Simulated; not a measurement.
Run report: Co$_{4}$O$_{5}$, geometry relaxation (part 1 of 3)

System: Co$_{4}$O$_{5}$ (slab, 9 atoms in the cell).
Method: DFT PBE, scalar-relativistic, plane waves, PAW, spin-polarised.

The structure derives from an entry of the Crystallography Open Database. The input holds or restrains some coordinates. It belongs to a series of runs on one base structure; here: O put at a hollow Co-Co site. Figures and captions count atoms from 1; the log counts them from 0 in places.

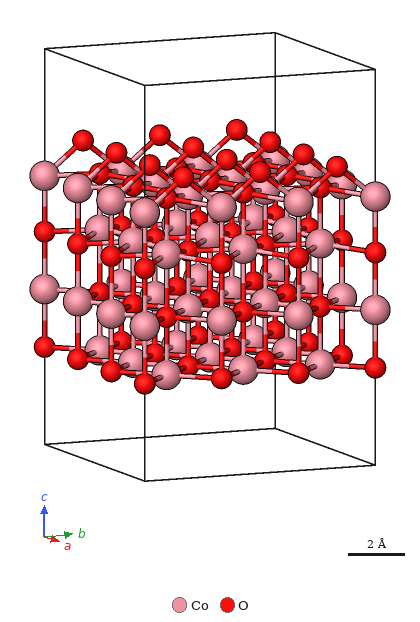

The input geometry (ball-and-stick view of the 3 × 3 repeat of the cell, with the vacuum cut short, seen slightly off an axis). An atom can appear more than once, as a periodic image.

Input:
```yaml
crystal:
  lattice:
    - [3.0160003058, 0.0, 0.0]
    - [0.0, 3.0160003058, 0.0]
    - [0.0, 0.0, 25.3217498647]
  atoms:
    - { symbol: Co, position: [0.5, 0.5, 0.3356798028], spin: 2.66 }
    - { symbol: O, position: [0.0, 0.0, 0.3356798028], spin: 0.32 }
    - { symbol: Co, position: [0.0, 0.0, 0.4188987732], spin: 2.8 }
    - { symbol: O, position: [0.5, 0.5, 0.4188987732], spin: 0.39 }
    - { symbol: Co, position: [0.5, 0.5, 0.5096396381], spin: 2.71 }
    - { symbol: O, position: [0.0, 0.0, 0.501635304], spin: 0.39 }
    - { symbol: Co, position: [0.0, 0.0, 0.5820084184], spin: 2.65 }
    - { symbol: O, position: [0.5, 0.5, 0.5902524725], spin: 0.35 }
    - { symbol: O, position: [0.0, 0.5, 0.6289543792], spin: 2.0 }
basis:
  ecutwfc: 420
kpoints:
  mp_grid: { grid: [10, 10, 1] }
hamiltonian:
  xc: pbe
scf:
  occupations: { method: gaussian, width: 0.1 }
output:
  forces: true
  eigenvalues: true
  populations: true
  write_density: true
  write_potential: true
  elf: true
  volumetric_format: npy
magnetization:
  spin_polarized: true
relax:
  adjacent_minimum: "off"
  f_tol: 0.03
  max_steps: 70
  constraints: [{ sites: [0, 1, 2, 3] }]
efield:
  axis: 3
  dipole_correction: true
  ramp_width: 0.04
```

Hardware: 2 threads of Intel Xeon (Granite Rapids), 32 GiB of memory available, shared host.

Command:
```bash
dft run input.yaml --threads 2 --pin off --max-ram 5120MiB --backend cpu --events-out ev --progress --plain --runs-dir out
```

The program's output:
```
Engine: dft, x86_64-unknown-linux-gnu
Pseudopotentials: kind: paw
Pseudopotential: Co, paw, valence charge 17, recommended cutoff 420 eV (normal), Co.paw
Pseudopotential: O, paw, valence charge 6, recommended cutoff 420 eV (normal), O.paw
Functional definition: PBE
  parameter kappa = 0.804
  parameter beta = 0.06672455060314922
  exchange = pbe_x(kappa = kappa, mu = beta*pi^2/3)
  correlation = pbe_c(beta = beta)
Crystal: 9 atoms, lattice volume = 230.333 Å³
Basis set: ecut = 420 eV, 4421 PW (Γ), exchange–correlation on 48×48×360 points (8 copies of the dense FFT grid, shifted against one another)
Bands: 68, of which v1, the nominal top of the filled ones, is band 49 counted from 1 (48 counted from 0)
Symmetry: 4 space group operations
k-points: 36 of 100
Non-local potential: Co, projectors of the file, l = 0: 3, l = 1: 2, l = 2: 3, l = 3: 1
Non-local potential: O, projectors of the file, l = 0: 2, l = 1: 2, l = 2: 1
PAW form: soft (Blöchl's): semilocal exchange-correlation on the pseudo side does not see the compensation charge
PAW one-centre angular grid: Co, 590 points (default); XC on 64 Gauss nodes
PAW one-centre angular grid: O, 110 points (default); XC on 64 Gauss nodes
Initial density: superposition of atomic densities (neutral atoms: chi_scale 0, normalization atom)
Starting moments: Σ|m| = 14.27 μB on 9 of 9 sites
Initial wavefunctions: pseudopotential atomic-orbital guess
Functional: x = pbe(κ = 0.804, μ = 0.2195149727645171), c = pbe(β = 0.06672455060314922)
SCF iter   1: F=—  HF=-23318.089232 eV  |F-HF|=—  |Δ(HF+E_count)|=         —  Δρ=3.78e-2 (↑2.92e-2 ↓3.78e-2)  dr2=4.25e0  dr2_m=1.38e0  M=13.053 μB ∫|m|=13.072 μB  β_m=1.00  ethr=3.10e-3  p=0.000 e·Å  D=2.76e-6 V/Å  ΔV_dip=-0.00 eV  dr2_dipole=1.70e-1  V_vac-E_F(+/−)=5.62/5.62 eV  ⟨swp⟩=9.0  Hψ=22806  notcnv=0  defer=69
Mixer restart at iter 1: flushing history
efield: sawtooth ramp at fractional position 0.9623 (placed from the atoms, in the widest stretch of the axis that holds none; the zero of the levels goes with the place), width 0.0400; the density the first Hamiltonian is built on has a dipole p = 0.000 e·Å; the dipole correction subtracts the counter field D = 2.76e-6 V/Å, which shifts the + side's vacuum level by -0.00 eV against the − side's; the planar-averaged density in the ramp window peaks in size at 1.2e-5 e/Å³
preconditioner: auto → LDOS  [metal: Δε(μ)=0.003 eV  Ē_g=11.308 eV  σ=0.100 eV  W_gap=0.02  n_scr=54 (ndim 8)  ℏωp=19.9 eV  f_vac=0.598  D(μ)=16.03/eV (n_scr^D=180)]
spin=Collinear: LDOS preconditioning applied to the charge; magnetization (m = ρ↑ − ρ↓) channel mixes plain (no charge-response kernel on spin).
SCF iter   2: F=—  HF=-23323.883475 eV  |F-HF|=—  |Δ(HF+E_count)|=    5.79e0  Δρ=1.79e-2 (↑1.51e-2 ↓1.79e-2)  dr2=1.88e0  dr2_m=8.69e-2  M=12.567 μB ∫|m|=12.640 μB  β_m=0.38  ethr=3.10e-3  p=-0.022 e·Å  D=-1.72e-2 V/Å  ΔV_dip=0.44 eV  dr2_dipole=6.68e-2  V_vac-E_F(+/−)=5.55/5.11 eV  ⟨swp⟩=2.2  Hψ=8453  notcnv=0  defer=539
density mixer auto → msr1: a metal under ldos (density of states about μ 3.17 of a free-electron gas's, 54 screened modes)
SCF iter   3: F=—  HF=-23328.284825 eV  |F-HF|=—  |Δ(HF+E_count)|=    4.40e0  Δρ=1.65e-2 (↑1.65e-2 ↓1.01e-2)  dr2=4.46e-1  dr2_m=2.50e-1  M=12.067 μB ∫|m|=12.188 μB  β_m=0.69  ethr=1.92e-3  p=-0.053 e·Å  D=-4.14e-2 V/Å  ΔV_dip=1.05 eV  dr2_dipole=1.01e-3  V_vac-E_F(+/−)=5.64/4.59 eV  ⟨swp⟩=2.2  Hψ=7867  notcnv=0  defer=539
SCF iter   4: F=—  HF=-23329.964487 eV  |F-HF|=—  |Δ(HF+E_count)|=    1.68e0  Δρ=8.33e-3 (↑8.33e-3 ↓7.04e-3)  dr2=3.43e-2  dr2_m=1.06e-1  M=11.595 μB ∫|m|=11.699 μB  β_m=0.84  ethr=4.55e-4  p=-0.095 e·Å  D=-7.48e-2 V/Å  ΔV_dip=1.90 eV  dr2_dipole=3.01e-3  V_vac-E_F(+/−)=6.04/4.14 eV  ⟨swp⟩=2.5  Hψ=8900  notcnv=0  defer=555
SCF iter   5: F=—  HF=-23330.182904 eV  |F-HF|=—  |Δ(HF+E_count)|=         —  Δρ=1.03e-2 (↑8.38e-3 ↓1.03e-2)  dr2=7.20e-2  dr2_m=1.70e-1  M=11.083 μB ∫|m|=11.315 μB  β_m=0.84  ethr=3.50e-5  p=-0.117 e·Å  D=-9.20e-2 V/Å  ΔV_dip=2.33 eV  dr2_dipole=1.89e-2  V_vac-E_F(+/−)=6.33/4.01 eV  ⟨swp⟩=3.0  Hψ=10796  notcnv=0  defer=555
Mixer restart at iter 5: flushing history
SCF iter   6: F=—  HF=-23330.186437 eV  |F-HF|=—  |Δ(HF+E_count)|=   3.53e-3  Δρ=5.72e-3 (↑5.33e-3 ↓5.72e-3)  dr2=2.27e-2  dr2_m=5.57e-2  M=10.939 μB ∫|m|=11.345 μB  β_m=0.92  ethr=3.50e-5  p=-0.125 e·Å  D=-9.84e-2 V/Å  ΔV_dip=2.49 eV  dr2_dipole=2.09e-3  V_vac-E_F(+/−)=6.42/3.93 eV  ⟨swp⟩=2.6  Hψ=9748  notcnv=0  defer=562
SCF iter   7: F=—  HF=-23330.198277 eV  |F-HF|=—  |Δ(HF+E_count)|=   1.18e-2  Δρ=4.54e-3 (↑3.00e-3 ↓4.54e-3)  dr2=4.98e-2  dr2_m=1.12e-2  M=10.851 μB ∫|m|=11.371 μB  β_m=0.92  ethr=2.32e-5  p=-0.128 e·Å  D=-1.01e-1 V/Å  ΔV_dip=2.55 eV  dr2_dipole=2.28e-3  V_vac-E_F(+/−)=6.48/3.93 eV  ⟨swp⟩=2.9  Hψ=10746  notcnv=0  defer=614
SCF iter   8: F=—  HF=-23330.186103 eV  |F-HF|=—  |Δ(HF+E_count)|=   1.22e-2  Δρ=1.00e-3 (↑6.12e-4 ↓1.00e-3)  dr2=1.65e-3  dr2_m=8.23e-4  M=10.794 μB ∫|m|=11.409 μB  β_m=0.96  ethr=2.32e-5  p=-0.131 e·Å  D=-1.03e-1 V/Å  ΔV_dip=2.60 eV  dr2_dipole=1.56e-4  V_vac-E_F(+/−)=6.51/3.91 eV  ⟨swp⟩=2.4  Hψ=9474  notcnv=0  defer=608
SCF iter   9: F=—  HF=-23330.186363 eV  |F-HF|=—  |Δ(HF+E_count)|=   2.61e-4  Δρ=6.47e-4 (↑2.79e-4 ↓6.47e-4)  dr2=7.60e-4  dr2_m=1.81e-4  M=10.799 μB ∫|m|=11.404 μB  β_m=0.98  ethr=1.68e-6  p=-0.131 e·Å  D=-1.03e-1 V/Å  ΔV_dip=2.60 eV  dr2_dipole=1.84e-5  V_vac-E_F(+/−)=6.51/3.91 eV  ⟨swp⟩=2.8  Hψ=9475  notcnv=0  defer=609
SCF iter  10: F=—  HF=-23330.186499 eV  |F-HF|=—  |Δ(HF+E_count)|=   1.36e-4  Δρ=4.10e-4 (↑1.51e-4 ↓4.10e-4)  dr2=1.94e-4  dr2_m=9.75e-5  M=10.799 μB ∫|m|=11.405 μB  β_m=0.99  ethr=7.75e-7  p=-0.130 e·Å  D=-1.02e-1 V/Å  ΔV_dip=2.59 eV  dr2_dipole=1.01e-5  V_vac-E_F(+/−)=6.50/3.91 eV  ⟨swp⟩=2.2  Hψ=8329  notcnv=0  defer=609
SCF iter  11: F=—  HF=-23330.186700 eV  |F-HF|=—  |Δ(HF+E_count)|=   2.01e-4  Δρ=2.66e-4 (↑7.07e-5 ↓2.66e-4)  dr2=9.61e-5  dr2_m=3.11e-5  M=10.792 μB ∫|m|=11.404 μB  β_m=0.99  ethr=1.98e-7  p=-0.130 e·Å  D=-1.02e-1 V/Å  ΔV_dip=2.60 eV  dr2_dipole=1.70e-9  V_vac-E_F(+/−)=6.51/3.91 eV  ⟨swp⟩=2.5  Hψ=9001  notcnv=0  defer=609
SCF iter  12: F=—  HF=-23330.186765 eV  |F-HF|=—  |Δ(HF+E_count)|=   6.49e-5  Δρ=1.64e-4 (↑4.26e-5 ↓1.64e-4)  dr2=4.15e-5  dr2_m=1.59e-5  M=10.793 μB ∫|m|=11.406 μB  β_m=1.00  ethr=9.81e-8  p=-0.131 e·Å  D=-1.03e-1 V/Å  ΔV_dip=2.60 eV  dr2_dipole=2.11e-6  V_vac-E_F(+/−)=6.51/3.91 eV  ⟨swp⟩=2.4  Hψ=8723  notcnv=0  defer=609
SCF iter  13: F=—  HF=-23330.186810 eV  |F-HF|=—  |Δ(HF+E_count)|=   4.50e-5  Δρ=1.21e-4 (↑4.47e-5 ↓1.21e-4)  dr2=1.67e-5  dr2_m=9.29e-6  M=10.793 μB ∫|m|=11.405 μB  β_m=1.00  ethr=4.24e-8  p=-0.131 e·Å  D=-1.03e-1 V/Å  ΔV_dip=2.60 eV  dr2_dipole=7.67e-7  V_vac-E_F(+/−)=6.51/3.91 eV  ⟨swp⟩=2.5  Hψ=8765  notcnv=0  defer=609
SCF iter  14: F=—  HF=-23330.186848 eV  |F-HF|=—  |Δ(HF+E_count)|=   3.78e-5  Δρ=9.03e-5 (↑5.06e-5 ↓9.03e-5)  dr2=1.14e-5  dr2_m=4.17e-6  M=10.793 μB ∫|m|=11.404 μB  β_m=1.00  ethr=1.71e-8  p=-0.131 e·Å  D=-1.03e-1 V/Å  ΔV_dip=2.60 eV  dr2_dipole=3.02e-8  V_vac-E_F(+/−)=6.51/3.91 eV  ⟨swp⟩=2.9  Hψ=9536  notcnv=0  defer=609
SCF iter  15: F=-23330.186864 eV  HF=-23330.186869 eV  |F-HF|=4.95e-6  |Δ(HF+E_count)|=   2.14e-5  Δρ=8.95e-5 (↑4.14e-5 ↓8.95e-5)  dr2=1.04e-5  dr2_m=4.31e-6  M=10.794 μB ∫|m|=11.404 μB  ethr=1.17e-8  p=-0.131 e·Å  D=-1.03e-1 V/Å  ΔV_dip=2.60 eV  dr2_dipole=4.44e-7  V_vac-E_F(+/−)=6.51/3.91 eV  ⟨swp⟩=21.9  Hψ=54125  notcnv=0
SCF 1 converged in 15 iterations: F = -23330.186864 eV  dr2 = 1.04e-5
  greatest PAW one-centre occupation: 1.004 electrons in one spin orbital (limit 2), on the Co atom at site 4 (counted from 0), in its partial waves of l = 1
relax step   1: F+E_penalty+E_count = -23330.18686447 eV  Δ(F+E_penalty+E_count) = +0.000e0 eV  max|allowed force component| = 2.209e0 eV/Å  Δτ_max = 0.0000 Å  (15 SCF iters, dr2 threshold 2.25e-5 eV, accepted)
Initial density: handed on by an earlier stage of this run
Starting moments: Σ|m| = 14.27 μB on 9 of 9 sites; this step starts from the density that it was given
Initial wavefunctions: those handed on with the density
iter 1 solved again at ethr=2.43e-4 eV; its pass at ethr=3.10e-3 eV (dr2=2.38e-1 eV) is discarded
SCF iter   1: F=—  HF=-23330.379297 eV  |F-HF|=—  |Δ(HF+E_count)|=         —  Δρ=9.03e-3 (↑6.90e-3 ↓9.03e-3)  dr2=2.37e-1  dr2_m=1.13e-1  M=10.565 μB ∫|m|=11.484 μB  β_m=1.00  ethr=2.43e-4  p=-0.131 e·Å  D=-1.03e-1 V/Å  ΔV_dip=2.60 eV  dr2_dipole=8.60e-2  V_vac-E_F(+/−)=6.57/3.97 eV  ⟨swp⟩=1.3  Hψ=14863  notcnv=0  defer=603
efield: sawtooth ramp at fractional position 0.9623 (handed on by an earlier solve), width 0.0400; the density the first Hamiltonian is built on has a dipole p = -0.131 e·Å; the dipole correction subtracts the counter field D = -1.03e-1 V/Å, which shifts the + side's vacuum level by +2.60 eV against the − side's; the planar-averaged density in the ramp window peaks in size at 5.8e-6 e/Å³
preconditioner: auto → LDOS  [metal: Δε(μ)=0.003 eV  Ē_g=11.051 eV  σ=0.100 eV  W_gap=0.01  n_scr=54 (ndim 8)  ℏωp=19.9 eV  f_vac=0.608  D(μ)=16.52/eV (n_scr^D=188)]
spin=Collinear: LDOS preconditioning applied to the charge; magnetization (m = ρ↑ − ρ↓) channel mixes plain (no charge-response kernel on spin).
SCF iter   2: F=—  HF=-23330.461819 eV  |F-HF|=—  |Δ(HF+E_count)|=   8.25e-2  Δρ=6.35e-3 (↑5.72e-3 ↓6.35e-3)  dr2=1.11e-1  dr2_m=5.96e-2  M=10.257 μB ∫|m|=11.453 μB  β_m=0.48  ethr=2.42e-4  p=-0.134 e·Å  D=-1.05e-1 V/Å  ΔV_dip=2.66 eV  dr2_dipole=3.85e-2  V_vac-E_F(+/−)=6.62/3.95 eV  ⟨swp⟩=2.0  Hψ=7269  notcnv=0  defer=618
density mixer auto → msr1: a metal under ldos (density of states about μ 3.02 of a free-electron gas's, 54 screened modes)
SCF iter   3: F=—  HF=-23330.448094 eV  |F-HF|=—  |Δ(HF+E_count)|=   1.37e-2  Δρ=4.30e-3 (↑4.30e-3 ↓4.04e-3)  dr2=1.30e-2  dr2_m=3.23e-2  M=10.086 μB ∫|m|=11.394 μB  β_m=0.74  ethr=1.13e-4  p=-0.138 e·Å  D=-1.09e-1 V/Å  ΔV_dip=2.75 eV  dr2_dipole=4.00e-3  V_vac-E_F(+/−)=6.68/3.93 eV  ⟨swp⟩=2.0  Hψ=6847  notcnv=0  defer=618
SCF iter   4: F=—  HF=-23330.443681 eV  |F-HF|=—  |Δ(HF+E_count)|=   4.41e-3  Δρ=2.09e-3 (↑2.09e-3 ↓1.88e-3)  dr2=1.14e-3  dr2_m=7.64e-3  M=10.041 μB ∫|m|=11.337 μB  β_m=0.87  ethr=1.32e-5  p=-0.141 e·Å  D=-1.11e-1 V/Å  ΔV_dip=2.81 eV  dr2_dipole=1.78e-4  V_vac-E_F(+/−)=6.72/3.92 eV  ⟨swp⟩=2.3  Hψ=7325  notcnv=0  defer=618
SCF iter   5: F=—  HF=-23330.443073 eV  |F-HF|=—  |Δ(HF+E_count)|=   6.07e-4  Δρ=1.13e-3 (↑9.15e-4 ↓1.13e-3)  dr2=6.03e-4  dr2_m=2.00e-3  M=9.956 μB ∫|m|=11.284 μB  β_m=0.93  ethr=1.16e-6  p=-0.142 e·Å  D=-1.11e-1 V/Å  ΔV_dip=2.82 eV  dr2_dipole=1.55e-7  V_vac-E_F(+/−)=6.74/3.92 eV  ⟨swp⟩=3.0  Hψ=9920  notcnv=0  defer=618
SCF iter   6: F=—  HF=-23330.443032 eV  |F-HF|=—  |Δ(HF+E_count)|=   4.10e-5  Δρ=2.75e-4 (↑2.42e-4 ↓2.75e-4)  dr2=2.93e-4  dr2_m=5.14e-5  M=9.904 μB ∫|m|=11.256 μB  β_m=0.97  ethr=6.15e-7  p=-0.142 e·Å  D=-1.11e-1 V/Å  ΔV_dip=2.82 eV  dr2_dipole=4.05e-6  V_vac-E_F(+/−)=6.74/3.92 eV  ⟨swp⟩=2.8  Hψ=9316  notcnv=0  defer=615
SCF iter   7: F=—  HF=-23330.443080 eV  |F-HF|=—  |Δ(HF+E_count)|=   4.73e-5  Δρ=1.90e-4 (↑1.55e-4 ↓1.90e-4)  dr2=1.72e-4  dr2_m=1.09e-5  M=9.896 μB ∫|m|=11.250 μB  β_m=0.84  ethr=2.99e-7  p=-0.141 e·Å  D=-1.11e-1 V/Å  ΔV_dip=2.80 eV  dr2_dipole=1.16e-5  V_vac-E_F(+/−)=6.72/3.92 eV  ⟨swp⟩=2.3  Hψ=8884  notcnv=0  defer=616
SCF iter   8: F=—  HF=-23330.443045 eV  |F-HF|=—  |Δ(HF+E_count)|=   3.47e-5  Δρ=1.11e-4 (↑8.25e-5 ↓1.11e-4)  dr2=1.10e-5  dr2_m=1.55e-5  M=9.894 μB ∫|m|=11.249 μB  β_m=0.92  ethr=1.75e-7  p=-0.141 e·Å  D=-1.11e-1 V/Å  ΔV_dip=2.80 eV  dr2_dipole=7.53e-7  V_vac-E_F(+/−)=6.72/3.92 eV  ⟨swp⟩=3.0  Hψ=9542  notcnv=0  defer=613
SCF iter   9: F=—  HF=-23330.443052 eV  |F-HF|=—  |Δ(HF+E_count)|=   6.82e-6  Δρ=6.56e-5 (↑1.45e-5 ↓6.56e-5)  dr2=3.39e-6  dr2_m=2.57e-6  M=9.889 μB ∫|m|=11.245 μB  β_m=0.96  ethr=1.13e-8  p=-0.141 e·Å  D=-1.10e-1 V/Å  ΔV_dip=2.80 eV  dr2_dipole=5.49e-12  V_vac-E_F(+/−)=6.72/3.92 eV  ⟨swp⟩=2.3  Hψ=8936  notcnv=0  defer=609
SCF iter  10: F=-23330.443035 eV  HF=-23330.443058 eV  |F-HF|=2.34e-5  |Δ(HF+E_count)|=   6.12e-6  Δρ=9.18e-5 (↑1.54e-5 ↓9.18e-5)  dr2=2.39e-5  dr2_m=4.16e-6  M=9.887 μB ∫|m|=11.244 μB  ethr=3.46e-9  p=-0.141 e·Å  D=-1.10e-1 V/Å  ΔV_dip=2.80 eV  dr2_dipole=3.44e-6  V_vac-E_F(+/−)=6.72/3.92 eV  ⟨swp⟩=19.7  Hψ=48497  notcnv=0
the starting moments were not kept: 1 of 9 ended reversed and 7 kept their direction, counting a site from 0.1 μB. The largest reversed, site 8 (counted from 0, in the order of the report's site_moments_mub), started with +2.0 μB and closes at -4.7e-1 μB in its sphere.
SCF 2 converged in 10 iterations: F = -23330.443035 eV  dr2 = 2.39e-5
relax step   2: F+E_penalty+E_count = -23330.44303459 eV  Δ(F+E_penalty+E_count) = -2.562e-1 eV  max|allowed force component| = 2.626e0 eV/Å  Δτ_max = 0.0605 Å  (10 SCF iters, dr2 threshold 1.00e-4 eV, accepted)
[... from here on the SCF iterations and repeated set-up lines of each step are left out, up to the last step ...]
SCF 3 converged in 11 iterations: F = -23331.437172 eV  dr2 = 2.75e-5
relax step   3: F+E_penalty+E_count = -23331.43717151 eV  Δ(F+E_penalty+E_count) = -9.941e-1 eV  max|allowed force component| = 2.462e0 eV/Å  Δτ_max = 0.1997 Å  (11 SCF iters, dr2 threshold 1.00e-4 eV, accepted)
SCF 4 converged in 14 iterations: F = -23332.365545 eV  dr2 = 4.29e-5
relax step   4: F+E_penalty+E_count = -23332.36554488 eV  Δ(F+E_penalty+E_count) = -9.284e-1 eV  max|allowed force component| = 2.348e0 eV/Å  Δτ_max = 0.1959 Å  (14 SCF iters, dr2 threshold 1.00e-4 eV, accepted)
SCF 5 converged in 11 iterations: F = -23332.744299 eV  dr2 = 1.06e-5
relax step   5: F+E_penalty+E_count = -23332.74429939 eV  Δ(F+E_penalty+E_count) = -3.788e-1 eV  max|allowed force component| = 1.624e0 eV/Å  Δτ_max = 0.1948 Å  (11 SCF iters, dr2 threshold 1.00e-4 eV, accepted)
SCF 6 converged in 15 iterations: F = -23333.063844 eV  dr2 = 2.81e-5
relax step   6: F+E_penalty+E_count = -23333.06384450 eV  Δ(F+E_penalty+E_count) = -3.195e-1 eV  max|allowed force component| = 1.377e0 eV/Å  Δτ_max = 0.1925 Å  (15 SCF iters, dr2 threshold 1.00e-4 eV, accepted)
SCF 7 converged in 12 iterations: F = -23333.217589 eV  dr2 = 3.83e-5
relax step   7: F+E_penalty+E_count = -23333.21758930 eV  Δ(F+E_penalty+E_count) = -1.537e-1 eV  max|allowed force component| = 1.161e0 eV/Å  Δτ_max = 0.1940 Å  (12 SCF iters, dr2 threshold 1.00e-4 eV, accepted)
SCF 8 converged in 12 iterations: F = -23332.757708 eV  dr2 = 1.31e-6
relax step   8: F+E_penalty+E_count = -23332.75770787 eV  Δ(F+E_penalty+E_count) = +4.599e-1 eV  max|allowed force component| = 6.602e0 eV/Å  Δτ_max = 0.1952 Å  (12 SCF iters, dr2 threshold 1.00e-4 eV, rejected (line search))
SCF 9 converged in 25 iterations: F = -23333.273479 eV  dr2 = 7.54e-8
```

The PBE relaxation behind this (9 atoms in its input) took 14 min on 2 threads of Intel Xeon 6975P-C (Granite Rapids). The machine was shared, and the program was a development build.
